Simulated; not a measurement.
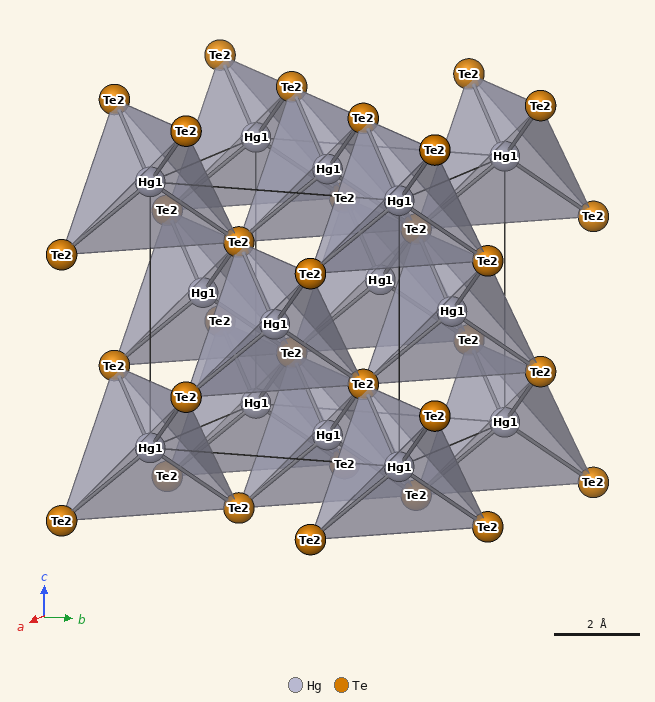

Fig. 1: The structure as given in the input (polyhedral view of the cell 4 times as large as that of the calculation, set on its symmetry axes, seen slightly off an axis; polyhedra are completed across the faces of the cell; atoms are numbered from 1 in the order of the input). An atom can appear more than once, as a periodic image.

## HgTe: a failed or faulty run and its cure

System: HgTe (2 atoms in the cell, total charge +10).
Method of the first run: DFT, r2SCAN, plane waves, PAW, no spin polarisation.

The structure derives from an entry of the Crystallography Open Database. Some settings of this run were made unusual or wrong on purpose. Text and figures count atoms from 1; the logs count them from 0 in places.

## Input, the first run
```yaml
crystal:
  lattice:
    - [0.0, 3.2145, 3.2145]
    - [3.2145, 0.0, 3.2145]
    - [3.2145, 3.2145, 0.0]
  atoms:
    - { symbol: Hg, position: [0.0, 0.0, 0.0] }
    - { symbol: Te, position: [0.75, 0.75, 0.75] }
hamiltonian:
  xc: r2scan
  pseudopotentials: { kind: paw }
kpoints:
  mp_grid: { grid: [4, 4, 4] }
scf:
  occupations: { method: fermi_dirac, width: 0.05 }
  max_iter: 60
output:
  forces: true
  stress: true
  eigenvalues: true
total_charge: 10
```

Command:
```bash
dft run input.yaml --threads 2 --pin off --max-ram 5632MiB --backend cpu --events-out ev --progress --plain --runs-dir out
```

Hardware: 2 threads of Arm Neoverse V2, 24 GiB of memory available, shared host.

## Output, shortened to warnings, some set-up lines, iterations and results (the first run)
```
Basis set: ecut = 500 eV, 1687 PW (Γ), exchange–correlation on 144×144×144 points (64 copies of the dense FFT grid, shifted against one another)
Symmetry: 24 space group operations
k-points: 8 of 64 (time reversal used)
Initial density: superposition of atomic densities (neutral atoms scaled as one to the charged cell's electrons: chi_scale 0, normalization atom), corrected by the library's trained network
[...]
SCF iter   1: F=—  HF=-20954.441205 eV  |F-HF|=—  |Δ(HF+E_count)|=         —  Δρ=6.08e-1  dr2=2.03e2  dr2_τ=2.92e0  ethr=1.77e-3  ⟨swp⟩=7.6  Hψ=1030  notcnv=0
SCF iter   2: F=—  HF=-20842.280626 eV  |F-HF|=—  |Δ(HF+E_count)|=    1.12e2  Δρ=1.67e-1  dr2=8.01e0  dr2_τ=3.03e1  ethr=1.77e-3  ⟨swp⟩=6.0  Hψ=578  notcnv=0
SCF iter   3: F=—  HF=-20841.895032 eV  |F-HF|=—  |Δ(HF+E_count)|=   3.86e-1  Δρ=4.77e-2  dr2=1.81e0  dr2_τ=1.53e-1  ethr=1.77e-3  ⟨swp⟩=6.1  Hψ=453  notcnv=0  defer=1
SCF iter   4: F=—  HF=-20841.817271 eV  |F-HF|=—  |Δ(HF+E_count)|=   7.78e-2  Δρ=1.67e-2  dr2=2.14e-1  dr2_τ=1.61e-2  ethr=1.77e-3  ⟨swp⟩=3.9  Hψ=300  notcnv=0
SCF iter   5: F=—  HF=-20841.851640 eV  |F-HF|=—  |Δ(HF+E_count)|=   3.44e-2  Δρ=5.82e-3  dr2=2.28e-2  dr2_τ=2.26e-3  ethr=8.24e-4  ⟨swp⟩=3.1  Hψ=313  notcnv=0
SCF iter   6: F=—  HF=-20841.850780 eV  |F-HF|=—  |Δ(HF+E_count)|=   8.60e-4  Δρ=3.88e-3  dr2=1.80e-2  dr2_τ=8.71e-4  ethr=8.78e-5  ⟨swp⟩=3.5  Hψ=241  notcnv=0
SCF iter   7: F=—  HF=-20841.848237 eV  |F-HF|=—  |Δ(HF+E_count)|=   2.54e-3  Δρ=1.62e-3  dr2=3.03e-3  dr2_τ=3.29e-5  ethr=6.92e-5  ⟨swp⟩=1.6  Hψ=141  notcnv=0  defer=1
SCF iter   8: F=—  HF=-20841.847705 eV  |F-HF|=—  |Δ(HF+E_count)|=   5.32e-4  Δρ=2.66e-4  dr2=8.10e-5  dr2_τ=2.64e-6  ethr=1.17e-5  ⟨swp⟩=1.1  Hψ=137  notcnv=0
SCF iter   9: F=—  HF=-20841.847704 eV  |F-HF|=—  |Δ(HF+E_count)|=   1.06e-6  Δρ=1.59e-4  dr2=3.15e-5  dr2_τ=4.79e-7  ethr=3.11e-7  ⟨swp⟩=2.0  Hψ=152  notcnv=0
SCF iter  10: F=—  HF=-20841.847698 eV  |F-HF|=—  |Δ(HF+E_count)|=   5.75e-6  Δρ=1.51e-5  dr2=2.97e-7  dr2_τ=3.28e-9  ethr=1.21e-7  ⟨swp⟩=1.4  Hψ=140  notcnv=0
SCF iter  11: F=-20841.847698 eV  HF=-20841.847698 eV  |F-HF|=8.69e-10  |Δ(HF+E_count)|=   3.27e-8  Δρ=1.86e-6  dr2=1.63e-9  dr2_τ=6.58e-10  ethr=3.85e-10  ⟨swp⟩=9.1  Hψ=862  …
SCF 1 converged in 11 iterations: F = -20841.847698 eV  dr2 = 1.63e-9
SCF converged after 11 iterations
Free energy (F): -20841.847698 eV
Harris-Foulkes:  -20841.847698 eV  (|F-HF|=8.69e-10)
Internal energy: -20841.709194 eV  (E = F + TS)
E sigma→0 (E₀):  -20841.778446 eV
Entropy (-TS):   -0.138505 eV (-69.252 meV/atom)
Fermi energy:    -7.977309 eV
--- Per-component energies (eV) ---
  E_band       = -1134.403148
  E_kinetic    = 623.331342
  E_local      = -4371.427522  (includes V_loc(G=0)·N_el)
  E_nonlocal   = -260.473990
  E_hartree    = 1966.913546
  E_xc         = -216.373952
  E_vxc        = -246.102116  (∫ρ·V_xc dr)
  E_paw        = -14640.757240  (= ΣΔE_a)
  E_vpaw       = -829.295079  (= ΣTr[D̂ρ^β])
  E_aug_tail   = 0.000304  (compensation charges beyond the density's cutoff)
  E_vtau       = 15.738373  (kinetic-family band-sum trace: ∫τ·v_τ [+ j·A + Jᵃ·Aᵃ] dr)
  E_ewald      = -3943.057611
  E_core_change = 0.135928  (= ΣΔE_core)
  E_smearing   = -0.138505  (= −TS)
  E_closure    = 0.000000  (closes the sum)
  E_deformation_potential = 135.690046  (in the stress; not in F)
  Σ components = -20841.847698   (vs F -20841.847698, Δ=0.00e0)
--- Forces (eV/Å), atoms counted from 1 ---
  atom   1  Hg    -0.00000000     0.00000000     0.00000000
  atom   2  Te     0.00000000    -0.00000000     0.00000000
  max |Σ_I F_I| component: 9.12e-17 eV/Å
--- Stress (GPa, compression-positive) ---
      -44.092033       0.000000      -0.000000
       -0.000000     -44.092033       0.000000
       -0.000000       0.000000     -44.092033
  P = ⅓ Tr σ = -44.0920 GPa (-440.920 kbar)
```

> Diagnose this run and give a change of the input that cures it.

This input holds a deliberate fault: a charge that the system can't hold (`total_charge`). So large a charge makes the cell unphysical, and its energy depends on the uniform background. The run converged all the same; its numbers are those of the faulty input and shouldn't be used. The cell is charged and computed with a neutralising background, so its energy and pressure depend on the cell and aren't those of a real crystal.

A run of the same system that converges differs from this input as follows (lines with − go, lines with + come):
```diff
-  max_iter: 60
-total_charge: 10
```

## Output, shortened to warnings, some set-up lines, iterations and results (the second run)
```
Basis set: ecut = 500 eV, 1687 PW (Γ), exchange–correlation on 144×144×144 points (64 copies of the dense FFT grid, shifted against one another)
Symmetry: 24 space group operations
k-points: 8 of 64 (time reversal used)
Initial density: superposition of atomic densities (neutral atoms: chi_scale 0, normalization atom), corrected by the library's trained network
[...]
SCF iter   1: F=—  HF=-20822.907300 eV  |F-HF|=—  |Δ(HF+E_count)|=         —  Δρ=5.99e-3  dr2=1.68e-2  dr2_τ=1.65e-2  ethr=1.77e-3  ⟨swp⟩=6.0  Hψ=825  notcnv=0
SCF iter   2: F=—  HF=-20822.909805 eV  |F-HF|=—  |Δ(HF+E_count)|=   2.51e-3  Δρ=2.87e-3  dr2=2.66e-3  dr2_τ=1.20e-3  ethr=4.66e-5  ⟨swp⟩=2.8  Hψ=407  notcnv=0
SCF iter   3: F=—  HF=-20822.909620 eV  |F-HF|=—  |Δ(HF+E_count)|=   1.85e-4  Δρ=1.53e-3  dr2=3.96e-4  dr2_τ=7.96e-5  ethr=7.38e-6  ⟨swp⟩=2.0  Hψ=241  notcnv=0
SCF iter   4: F=—  HF=-20822.909825 eV  |F-HF|=—  |Δ(HF+E_count)|=   2.05e-4  Δρ=1.72e-4  dr2=6.43e-6  dr2_τ=1.39e-6  ethr=1.10e-6  ⟨swp⟩=2.0  Hψ=249  notcnv=0
SCF iter   5: F=—  HF=-20822.909814 eV  |F-HF|=—  |Δ(HF+E_count)|=   1.12e-5  Δρ=1.93e-5  dr2=1.34e-7  dr2_τ=1.33e-8  ethr=1.79e-8  ⟨swp⟩=2.0  Hψ=321  notcnv=0
SCF iter   6: F=-20822.909814 eV  HF=-20822.909814 eV  |F-HF|=2.14e-8  |Δ(HF+E_count)|=   1.38e-7  Δρ=4.27e-6  dr2=1.90e-8  dr2_τ=1.45e-10  ethr=2.78e-10  ⟨swp⟩=6.8  Hψ=794  …
SCF 1 converged in 6 iterations: F = -20822.909814 eV  dr2 = 1.90e-8
SCF converged after 6 iterations
Free energy (F): -20822.909814 eV
Harris-Foulkes:  -20822.909814 eV  (|F-HF|=2.14e-8)
Internal energy: -20822.906825 eV  (E = F + TS)
E sigma→0 (E₀):  -20822.908319 eV
Entropy (-TS):   -0.002989 eV (-1.495 meV/atom)
Fermi energy:    8.828694 eV
--- Per-component energies (eV) ---
  E_band       = -799.077858
  E_kinetic    = 784.558762
  E_local      = -4772.921493  (includes V_loc(G=0)·N_el)
  E_nonlocal   = -236.147081
  E_hartree    = 2325.831719
  E_xc         = -323.407254
  E_vxc        = -401.812427  (∫ρ·V_xc dr)
  E_paw        = -14657.900123  (= ΣΔE_a)
  E_vpaw       = -851.453326  (= ΣTr[D̂ρ^β])
  E_aug_tail   = 0.000327  (compensation charges beyond the density's cutoff)
  E_vtau       = 27.026317  (kinetic-family band-sum trace: ∫τ·v_τ [+ j·A + Jᵃ·Aᵃ] dr)
  E_ewald      = -3943.057611
  E_core_change = 0.135928  (= ΣΔE_core)
  E_smearing   = -0.002989  (= −TS)
  E_closure    = -0.000000  (closes the sum)
  Σ components = -20822.909814   (vs F -20822.909814, Δ=0.00e0)
--- Forces (eV/Å), atoms counted from 1 ---
  atom   1  Hg    -0.00000000     0.00000000     0.00000000
  atom   2  Te     0.00000000    -0.00000000     0.00000000
  max |Σ_I F_I| component: 1.20e-16 eV/Å
--- Stress (GPa, compression-positive) ---
        3.628933      -0.000000       0.000000
        0.000000       3.628933       0.000000
        0.000000       0.000000       3.628933
  P = ⅓ Tr σ = 3.6289 GPa (36.289 kbar)
```

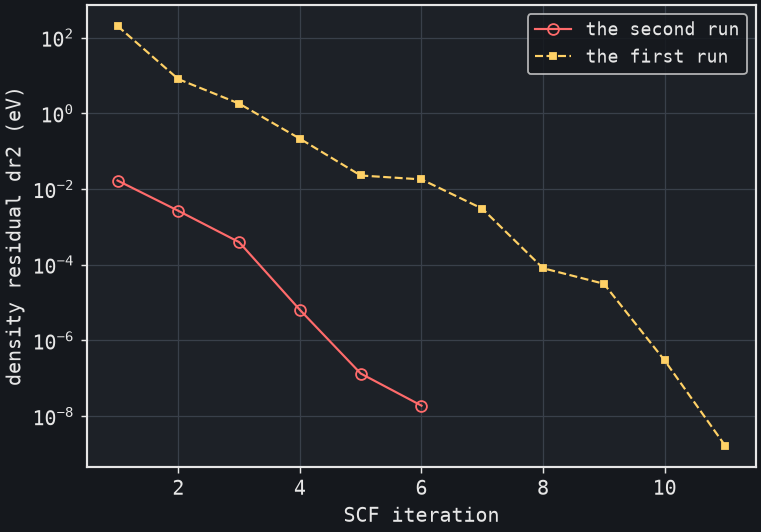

Fig. 2: Convergence of the two runs: density residual dr2 against the SCF iteration. The second run takes 6 iterations in all, and the first run takes 11.

## The two runs side by side

| quantity | the first run | the second run |
| --- | --- | --- |
| outcome | converged | converged |
| free energy per atom (eV) | −10420.9238 | −10411.4549 |
| energy per atom, smearing taken to zero (eV) | −10420.8892 | −10411.4542 |
| gap on the mesh (eV) | 0.00 | 0.00 |
| pressure (GPa) | −44.09 | 3.63 |
| largest force (eV/Å) | 0.000 | 0.000 |
| SCF iterations | 11 | 6 |
| irreducible k-points | 8 | 8 |
| plane waves at Γ | 1687 | 1687 |
| wall time (shared host) | 2.9 s | 1.9 s |

The total energies belong to different systems, so their difference says nothing on which is more stable or more accurate. The pressure goes from −44.09 to 3.63 GPa. A charged cell is computed with a uniform neutralising background, so its energy and pressure depend on the cell and aren't those of a real crystal. The SCF takes 6 iterations against 11.

Notes on the second run: Spin–orbit coupling is left out, which matters for Hg.
